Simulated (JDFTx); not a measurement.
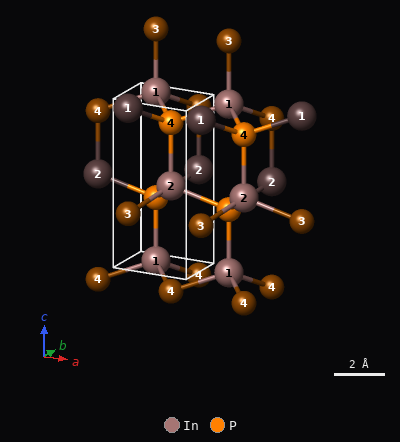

*The input geometry (ball-and-stick view of the cell of the calculation, repeated 2 × 1 × 1, seen slightly off an axis; neighbours outside the cell are drawn fainter; atoms are numbered from 1 in the order of the input).*

InP: geometry relaxation (part 1 of 2)

System: InP (P6₃mc, 4 atoms in the cell).
Method: Kohn-Sham DFT of a periodic cell, LDA, PseudoDojo-SR-LDA-0.4.1-standard, no spin polarisation (JDFTx 1.7.0 (patched build)).

The structure derives from a Materials Project entry.

### Log
```
*************** JDFTx 1.7.0 (patched build) ***************

Input parsed successfully to the following command list (including defaults):
[... the input with its defaults ...]

---------- Setting up symmetries ----------

Found 24 point-group symmetries of the bravais lattice
Found 12 space-group symmetries with basis
Applied RMS atom displacement 4.47912e-10 bohrs to make symmetries exact.

---------- Initializing the Grid ----------
R =
[      7.87659     -3.93829            0  ]
[            0      6.82132            0  ]
[            0            0      12.9257  ]
unit cell volume = 694.482
G =
[   0.797704   0.460555         -0  ]
[          0   0.921109          0  ]
[          0         -0     0.4861  ]
Minimum fftbox size, Smin = [  60  60  100  ]
Chosen fftbox size, S = [  60  60  100  ]

---------- Initializing tighter grid for wavefunction operations ----------
R =
[      7.87659     -3.93829            0  ]
[            0      6.82132            0  ]
[            0            0      12.9257  ]
unit cell volume = 694.482
G =
[   0.797704   0.460555         -0  ]
[          0   0.921109          0  ]
[          0         -0     0.4861  ]
Minimum fftbox size, Smin = [  44  44  72  ]
Chosen fftbox size, S = [  48  48  72  ]

---------- Exchange Correlation functional ----------
Initalized Slater LDA exchange.
Initalized Perdew-Wang LDA correlation.

---------- Setting up pseudopotentials ----------
Width of ionic core gaussian charges (only for fluid interactions / plotting) set to 0

Reading pseudopotential file 'pseudo/In.upf':
  'In' pseudopotential, 'SLA  PW   NOGX NOGC' functional
  Generated using ONCVPSP code by D. R. Hamann
  13 valence electrons, 3 orbitals, 6 projectors, 1001 radial grid points, with lMax = 2
    4D    l: 2   occupation: 10.0   eigenvalue: -0.687856
    5S    l: 0   occupation:  2.0   eigenvalue: -0.311709
    5P    l: 1   occupation:  1.0   eigenvalue: -0.099150
  Core radius for overlap checks: 2.17 bohrs.

Reading pseudopotential file 'pseudo/P.upf':
  'P' pseudopotential, 'SLA  PW   NOGX NOGC' functional
  Generated using ONCVPSP code by D. R. Hamann
  5 valence electrons, 2 orbitals, 6 projectors, 1001 radial grid points, with lMax = 2
    3S    l: 0   occupation:  2.0   eigenvalue: -0.515099
    3P    l: 1   occupation:  3.0   eigenvalue: -0.205677
  Core radius for overlap checks: 1.66 bohrs.

Initialized 2 species with 4 total atoms.

Folded 1 k-points by 6x6x3 to 108 k-points.

---------- Setting up k-points, bands, fillings ----------
Adding inversion symmetry to k-mesh for non-inversion-symmetric unit cell.
Reduced to 14 k-points under symmetry.
Computing the number of bands and number of electrons
Calculating initial fillings.
nElectrons:  36.000000   nBands: 25   nStates: 14

----- Setting up reduced wavefunction bases (one per k-point) -----
average nbasis = 6866.898 , ideal nbasis = 6868.426

---------- Setting up ewald sum ----------
Optimum gaussian width for ewald sums = 2.804059 bohr.
Real space sum over 1089 unit cells with max indices [  5  5  4  ]
Reciprocal space sum over 2873 terms with max indices [  6  6  8  ]

---------- Allocating electronic variables ----------
Initializing wave functions:  linear combination of atomic orbitals
In pseudo-atom occupations:   s ( 2 )  p ( 1 )  d ( 10 )
P pseudo-atom occupations:   s ( 2 )  p ( 3 )
	FillingsUpdate:  mu: +0.278233055  nElectrons: 36.000000
LCAOMinimize: Iter:   0  F: -126.7105858593548504  |grad|_K:  3.409e-03  alpha:  1.000e+00
	FillingsUpdate:  mu: +0.258341300  nElectrons: 36.000000
LCAOMinimize: Iter:   1  F: -126.7392376147443827  |grad|_K:  9.772e-05  alpha:  4.619e-01  linmin: -2.799e-01  cgtest:  8.458e-01
LCAOMinimize: Encountered beta<0, resetting CG.
[... 6 lines of inner loops ...]
	FillingsUpdate:  mu: +0.258006704  nElectrons: 36.000000
LCAOMinimize: Iter:   5  F: -126.7392661078957872  |grad|_K:  1.512e-08  alpha:  6.987e-01  linmin: -1.560e-01  cgtest:  3.934e-01
LCAOMinimize: Encountered beta<0, resetting CG.
LCAOMinimize: Converged (|Delta F|<1.000000e-06 for 2 iters).

--------- Lattice Minimization ---------

-------- Electronic minimization -----------
Will mix electronic density at each iteration.
	FillingsUpdate:  mu: +0.258006704  nElectrons: 36.000000
	FillingsUpdate:  mu: +0.249049969  nElectrons: 36.000000
SCF: Cycle:  0   F: -126.811591418689659   dF: -7.233e-02   |Residual|: 6.305e-02   |deigs|: 3.123e-02
	FillingsUpdate:  mu: +0.249805002  nElectrons: 36.000000
SCF: Cycle:  1   F: -126.813421970595613   dF: -1.831e-03   |Residual|: 3.671e-02   |deigs|: 2.807e-03
	FillingsUpdate:  mu: +0.252194909  nElectrons: 36.000000
SCF: Cycle:  2   F: -126.813781987304480   dF: -3.600e-04   |Residual|: 6.307e-03   |deigs|: 2.854e-03
	FillingsUpdate:  mu: +0.252433141  nElectrons: 36.000000
SCF: Cycle:  3   F: -126.813807995650123   dF: -2.601e-05   |Residual|: 2.689e-03   |deigs|: 4.508e-04
	FillingsUpdate:  mu: +0.252911403  nElectrons: 36.000000
SCF: Cycle:  4   F: -126.813814688272444   dF: -6.693e-06   |Residual|: 9.966e-04   |deigs|: 6.369e-04
	FillingsUpdate:  mu: +0.252868535  nElectrons: 36.000000
SCF: Cycle:  5   F: -126.813816292723573   dF: -1.604e-06   |Residual|: 4.137e-04   |deigs|: 1.301e-04
	FillingsUpdate:  mu: +0.252949110  nElectrons: 36.000000
SCF: Cycle:  6   F: -126.813817312629567   dF: -1.020e-06   |Residual|: 9.274e-05   |deigs|: 8.725e-05
	FillingsUpdate:  mu: +0.252947100  nElectrons: 36.000000
SCF: Cycle:  7   F: -126.813817737189197   dF: -4.246e-07   |Residual|: 5.155e-05   |deigs|: 3.224e-05
	FillingsUpdate:  mu: +0.252950489  nElectrons: 36.000000
SCF: Cycle:  8   F: -126.813818139326258   dF: -4.021e-07   |Residual|: 4.296e-05   |deigs|: 5.175e-05
	FillingsUpdate:  mu: +0.252947849  nElectrons: 36.000000
SCF: Cycle:  9   F: -126.813818270351049   dF: -1.310e-07   |Residual|: 1.854e-05   |deigs|: 2.760e-05
	FillingsUpdate:  mu: +0.252947885  nElectrons: 36.000000
SCF: Cycle: 10   F: -126.813818359786993   dF: -8.944e-08   |Residual|: 1.455e-05   |deigs|: 7.084e-05
	FillingsUpdate:  mu: +0.252947228  nElectrons: 36.000000
SCF: Cycle: 11   F: -126.813818397302782   dF: -3.752e-08   |Residual|: 8.684e-06   |deigs|: 7.728e-05
	FillingsUpdate:  mu: +0.252947071  nElectrons: 36.000000
SCF: Cycle: 12   F: -126.813818424379321   dF: -2.708e-08   |Residual|: 3.095e-06   |deigs|: 3.908e-05
	FillingsUpdate:  mu: +0.252947228  nElectrons: 36.000000
SCF: Cycle: 13   F: -126.813818435195600   dF: -1.082e-08   |Residual|: 1.792e-06   |deigs|: 3.559e-05
	FillingsUpdate:  mu: +0.252947128  nElectrons: 36.000000
SCF: Cycle: 14   F: -126.813818444534760   dF: -9.339e-09   |Residual|: 1.984e-06   |deigs|: 1.279e-04
	FillingsUpdate:  mu: +0.252947221  nElectrons: 36.000000
SCF: Cycle: 15   F: -126.813818447671224   dF: -3.136e-09   |Residual|: 1.527e-06   |deigs|: 8.817e-05
	FillingsUpdate:  mu: +0.252947197  nElectrons: 36.000000
SCF: Cycle: 16   F: -126.813818450016157   dF: -2.345e-09   |Residual|: 1.453e-06   |deigs|: 1.432e-04
	FillingsUpdate:  mu: +0.252947260  nElectrons: 36.000000
SCF: Cycle: 17   F: -126.813818450755889   dF: -7.397e-10   |Residual|: 9.977e-07   |deigs|: 7.390e-05
	FillingsUpdate:  mu: +0.252947288  nElectrons: 36.000000
SCF: Cycle: 18   F: -126.813818451354251   dF: -5.984e-10   |Residual|: 5.699e-07   |deigs|: 4.498e-05
SCF: Converged (|Delta E|<1.000000e-09 for 2 iters).

Setting wave functions to eigenvectors of Hamiltonian
# Lattice vectors:
R =
[      7.87659     -3.93829            0  ]
[            0      6.82132            0  ]
[            0            0      12.9257  ]
unit cell volume = 694.482

# Strain tensor in Cartesian coordinates:
[            0            0            0  ]
[            0            0            0  ]
[            0            0            0  ]

# Stress tensor in Cartesian coordinates [Eh/a0^3]:
[  9.35886e-05            0            0  ]
[            0  9.35886e-05            0  ]
[            0            0  9.24318e-05  ]

# Ionic positions in cartesian coordinates:
ion In   0.000000000100001   4.547549966400000   0.002536670175000 1
ion In   3.938293796000000   2.273774983200000   6.465390633925000 1
ion P   0.000000000100001   4.547549966400000   4.844616728325001 1
ion P   3.938293796000000   2.273774983200000  11.307470692075000 1

# Forces in Cartesian coordinates:
force In   0.000000000000000  -0.000000000000000  -0.000052242040306 1
force In  -0.000000000000000  -0.000000000000000  -0.000052242040306 1
force P   0.000000000000000  -0.000000000000000   0.000051437564711 1
force P  -0.000000000000000  -0.000000000000000   0.000051437564711 1

# Energy components:
   Eewald =      -88.9734516020785975
       EH =       37.1464362202308820
     Eloc =     -112.0381789127701495
      Enl =      -27.4428189798256419
      Exc =      -43.5383024400900922
 Exc_core =       19.6220190710949396
       KE =       88.4104859897353776
-------------------------------------
     Etot =     -126.8138106537032854
       TS =        0.0000077976509711
-------------------------------------
        F =     -126.8138184513542512

LatticeMinimize: Iter:   0  F: -126.813818451354251  |grad|_K:  1.266e-02

#--- Lowdin population analysis ---
# oxidation-state In +0.275 +0.275
# oxidation-state P -0.240 -0.240

-------- Electronic minimization -----------
Will mix electronic density at each iteration.
	FillingsUpdate:  mu: +0.252947288  nElectrons: 36.000000
	FillingsUpdate:  mu: +0.254381419  nElectrons: 36.000000
SCF: Cycle:  0   F: -126.813974043915067   dF: -1.166e-05   |Residual|: 4.324e-04   |deigs|: 1.438e-04
	FillingsUpdate:  mu: +0.254366701  nElectrons: 36.000000
SCF: Cycle:  1   F: -126.813974293276445   dF: -2.494e-07   |Residual|: 1.819e-04   |deigs|: 1.146e-04
	FillingsUpdate:  mu: +0.254351581  nElectrons: 36.000000
SCF: Cycle:  2   F: -126.813974357922575   dF: -6.465e-08   |Residual|: 9.997e-05   |deigs|: 7.182e-05
	FillingsUpdate:  mu: +0.254350833  nElectrons: 36.000000
SCF: Cycle:  3   F: -126.813974363977792   dF: -6.055e-09   |Residual|: 7.803e-05   |deigs|: 1.654e-05
	FillingsUpdate:  mu: +0.254345108  nElectrons: 36.000000
SCF: Cycle:  4   F: -126.813974366217494   dF: -2.240e-09   |Residual|: 1.516e-05   |deigs|: 1.663e-05
	FillingsUpdate:  mu: +0.254344405  nElectrons: 36.000000
SCF: Cycle:  5   F: -126.813974366552642   dF: -3.351e-10   |Residual|: 1.473e-05   |deigs|: 1.273e-05
	FillingsUpdate:  mu: +0.254343909  nElectrons: 36.000000
SCF: Cycle:  6   F: -126.813974366736133   dF: -1.835e-10   |Residual|: 3.197e-06   |deigs|: 1.142e-05
SCF: Converged (|Delta E|<1.000000e-09 for 2 iters).

Setting wave functions to eigenvectors of Hamiltonian
LatticeMinimize: 	Wolfe criterion not satisfied: alpha: 1  (E-E0)/|gdotd0|: -0.972708  gdotd/gdotd0: 0.944842 (taking cubic step)

-------- Electronic minimization -----------
Will mix electronic density at each iteration.
	FillingsUpdate:  mu: +0.254343909  nElectrons: 36.000000
	FillingsUpdate:  mu: +0.257224527  nElectrons: 36.000000
SCF: Cycle:  0   F: -126.814258365356565   dF: -4.707e-05   |Residual|: 8.628e-04   |deigs|: 4.627e-05
	FillingsUpdate:  mu: +0.257195302  nElectrons: 36.000000
SCF: Cycle:  1   F: -126.814259237836268   dF: -8.725e-07   |Residual|: 3.684e-04   |deigs|: 1.885e-04
	FillingsUpdate:  mu: +0.257164376  nElectrons: 36.000000
SCF: Cycle:  2   F: -126.814259494984313   dF: -2.571e-07   |Residual|: 2.055e-04   |deigs|: 1.391e-04
	FillingsUpdate:  mu: +0.257162578  nElectrons: 36.000000
SCF: Cycle:  3   F: -126.814259520514966   dF: -2.553e-08   |Residual|: 1.402e-04   |deigs|: 1.834e-05
	FillingsUpdate:  mu: +0.257151379  nElectrons: 36.000000
SCF: Cycle:  4   F: -126.814259528731640   dF: -8.217e-09   |Residual|: 2.969e-05   |deigs|: 1.101e-05
	FillingsUpdate:  mu: +0.257150309  nElectrons: 36.000000
SCF: Cycle:  5   F: -126.814259530203060   dF: -1.471e-09   |Residual|: 2.481e-05   |deigs|: 5.840e-06
	FillingsUpdate:  mu: +0.257148937  nElectrons: 36.000000
SCF: Cycle:  6   F: -126.814259531175225   dF: -9.722e-10   |Residual|: 5.721e-06   |deigs|: 8.717e-06
	FillingsUpdate:  mu: +0.257149582  nElectrons: 36.000000
SCF: Cycle:  7   F: -126.814259531563636   dF: -3.884e-10   |Residual|: 7.761e-06   |deigs|: 5.747e-06
SCF: Converged (|Delta E|<1.000000e-09 for 2 iters).

Setting wave functions to eigenvectors of Hamiltonian
# Lattice vectors:
R =
[      7.85701     -3.92851            0  ]
[ -4.30175e-13      6.80437            0  ]
[            0            0       12.894  ]
unit cell volume = 689.339

# Strain tensor in Cartesian coordinates:
[  -0.00248499 -5.46403e-14            0  ]
[ -5.46144e-14  -0.00248499            0  ]
[            0            0  -0.00245429  ]

# Stress tensor in Cartesian coordinates [Eh/a0^3]:
[  7.85365e-05            0            0  ]
[            0  7.85365e-05            0  ]
[            0            0  7.76487e-05  ]

# Ionic positions in cartesian coordinates:
ion In   0.000000000099504   4.536249349466579   0.002375222006746 1
ion In   3.928507174656463   2.268124674733075   6.449367470862259 1
ion P   0.000000000099504   4.536249349466579   4.832881858599010 1
ion P   3.928507174656463   2.268124674733075  11.279874107454521 1

# Forces in Cartesian coordinates:
force In   0.000000000000000  -0.000000000000000   0.000013899364614 1
force In  -0.000000000000000  -0.000000000000000   0.000013899364614 1
force P  -0.000000000000000  -0.000000000000000  -0.000008852798115 1
force P   0.000000000000000  -0.000000000000000  -0.000008852798115 1

# Energy components:
   Eewald =      -89.1941603715335987
       EH =       37.0283015283506884
     Eloc =     -111.7090630807250022
      Enl =      -27.4350207250446054
      Exc =      -43.5461789272250286
 Exc_core =       19.6220190871211884
       KE =       88.4198485029937729
-------------------------------------
     Etot =     -126.8142539860625675
       TS =        0.0000055455010699
-------------------------------------
        F =     -126.8142595315636356

LatticeMinimize: Iter:   1  F: -126.814259531563636  |grad|_K:  1.055e-02  alpha:  3.000e+00  linmin: -9.974e-01

#--- Lowdin population analysis ---
# oxidation-state In +0.275 +0.275
# oxidation-state P -0.240 -0.240

-------- Electronic minimization -----------
Will mix electronic density at each iteration.
	FillingsUpdate:  mu: +0.257149582  nElectrons: 36.000000
	FillingsUpdate:  mu: +0.278967844  nElectrons: 36.000000
SCF: Cycle:  0   F: -126.815153849900710   dF: -2.624e-03   |Residual|: 6.749e-03   |deigs|: 1.017e-03
	FillingsUpdate:  mu: +0.278748892  nElectrons: 36.000000
SCF: Cycle:  1   F: -126.815201085747873   dF: -4.724e-05   |Residual|: 2.608e-03   |deigs|: 1.423e-03
	FillingsUpdate:  mu: +0.278539225  nElectrons: 36.000000
SCF: Cycle:  2   F: -126.815213099180738   dF: -1.201e-05   |Residual|: 1.085e-03   |deigs|: 8.791e-04
	FillingsUpdate:  mu: +0.278439111  nElectrons: 36.000000
SCF: Cycle:  3   F: -126.815214310176145   dF: -1.211e-06   |Residual|: 2.897e-04   |deigs|: 8.697e-05
	FillingsUpdate:  mu: +0.278409277  nElectrons: 36.000000
SCF: Cycle:  4   F: -126.815214641889412   dF: -3.317e-07   |Residual|: 1.160e-04   |deigs|: 7.436e-05
	FillingsUpdate:  mu: +0.278411364  nElectrons: 36.000000
SCF: Cycle:  5   F: -126.815214733862135   dF: -9.197e-08   |Residual|: 7.676e-05   |deigs|: 2.073e-05
	FillingsUpdate:  mu: +0.278408525  nElectrons: 36.000000
SCF: Cycle:  6   F: -126.815214769066245   dF: -3.520e-08   |Residual|: 3.032e-05   |deigs|: 1.301e-05
	FillingsUpdate:  mu: +0.278407433  nElectrons: 36.000000
SCF: Cycle:  7   F: -126.815214787288724   dF: -1.822e-08   |Residual|: 1.067e-05   |deigs|: 1.387e-05
	FillingsUpdate:  mu: +0.278406518  nElectrons: 36.000000
SCF: Cycle:  8   F: -126.815214798468176   dF: -1.118e-08   |Residual|: 8.075e-06   |deigs|: 7.242e-05
	FillingsUpdate:  mu: +0.278407151  nElectrons: 36.000000
SCF: Cycle:  9   F: -126.815214803954717   dF: -5.487e-09   |Residual|: 2.452e-06   |deigs|: 4.912e-05
	FillingsUpdate:  mu: +0.278407206  nElectrons: 36.000000
SCF: Cycle: 10   F: -126.815214808060034   dF: -4.105e-09   |Residual|: 2.318e-06   |deigs|: 3.633e-05
	FillingsUpdate:  mu: +0.278407237  nElectrons: 36.000000
SCF: Cycle: 11   F: -126.815214809641162   dF: -1.581e-09   |Residual|: 2.347e-06   |deigs|: 1.584e-05
	FillingsUpdate:  mu: +0.278407199  nElectrons: 36.000000
SCF: Cycle: 12   F: -126.815214811277670   dF: -1.637e-09   |Residual|: 3.059e-06   |deigs|: 3.111e-05
	FillingsUpdate:  mu: +0.278407180  nElectrons: 36.000000
SCF: Cycle: 13   F: -126.815214811775050   dF: -4.974e-10   |Residual|: 2.872e-06   |deigs|: 1.726e-05
	FillingsUpdate:  mu: +0.278407194  nElectrons: 36.000000
SCF: Cycle: 14   F: -126.815214812228987   dF: -4.539e-10   |Residual|: 2.498e-06   |deigs|: 2.041e-05
SCF: Converged (|Delta E|<1.000000e-09 for 2 iters).

Setting wave functions to eigenvectors of Hamiltonian
# Lattice vectors:
R =
[      7.76094     -3.88047            0  ]
[ -2.52703e-12      6.72117            0  ]
[            0            0      12.7381  ]
unit cell volume = 664.452

# Strain tensor in Cartesian coordinates:
[   -0.0146823 -3.20834e-13            0  ]
[ -3.20828e-13   -0.0146823            0  ]
[            0            0    -0.014515  ]

# Stress tensor in Cartesian coordinates [Eh/a0^3]:
[ -3.96684e-06            0            0  ]
[            0 -3.96684e-06            0  ]
[            0            0 -5.12917e-06  ]

# Ionic positions in cartesian coordinates:
ion In   0.000000000097074   4.480781676517848   0.002619023131088 1
ion In   3.880470760790345   2.240390838257661   6.371664344468443 1
ion P   0.000000000097074   4.480781676517848   4.774177705942443 1
ion P   3.880470760790345   2.240390838257661  11.143223027279799 1

# Forces in Cartesian coordinates:
force In  -0.000000000000000   0.000000000000000   0.000163748858648 1
force In   0.000000000000000   0.000000000000000   0.000163748858648 1
force P   0.000000000000000   0.000000000000000  -0.000163169458818 1
force P   0.000000000000000   0.000000000000000  -0.000163169458818 1

# Energy components:
   Eewald =      -90.2942625907696055
       EH =       36.4431544211449676
     Eloc =     -110.0734276587180034
      Enl =      -27.3934554697405446
      Exc =      -43.5859251660629639
 Exc_core =       19.6220192141660803
       KE =       88.4666833880777546
-------------------------------------
     Etot =     -126.8152138619023361
       TS =        0.0000009503266552
-------------------------------------
        F =     -126.8152148122289873

LatticeMinimize: Iter:   2  F: -126.815214812228987  |grad|_K:  6.574e-04  alpha:  1.000e+00  linmin:  9.874e-01

#--- Lowdin population analysis ---
# oxidation-state In +0.278 +0.278
# oxidation-state P -0.242 -0.242
```

Hardware: one thread of Arm Neoverse V1. Launch command: `jdftx -c 1 -i InP.in -o InP.out`.
